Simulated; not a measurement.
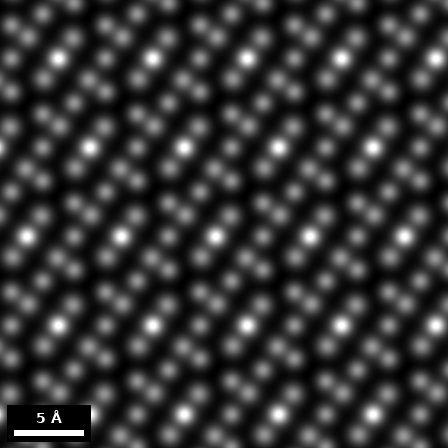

Integrated-DPC-like image of CdIn$_{2}$S$_{4}$. Simulated as the projected potential of neutral atoms (B = 0.3 Å²) blurred by a 0.81 Å probe, the thin-sample limit of integrated differential phase contrast. The display is stretched by a gamma of 0.8; percentages refer to the linear signal.

> Measure the repeat of the pattern.

The pattern repeats on a centred rectangular net of 7.8 × 11.0 Å.

> What is the plane group of the image?

c2mm: perpendicular mirror lines on a centred net, with further twofold points between them.

The crystal is CdIn2S4 (Fd-3m, No. 227) seen along [110]. Atomic positions: the end point of a relaxation with DFT, PAW plane waves, pbe.

Timing: the run behind this (14 atoms in its input) took 89 s (wall time) on 2 threads of Arm Neoverse V2. The host was shared, and the program was a development build.
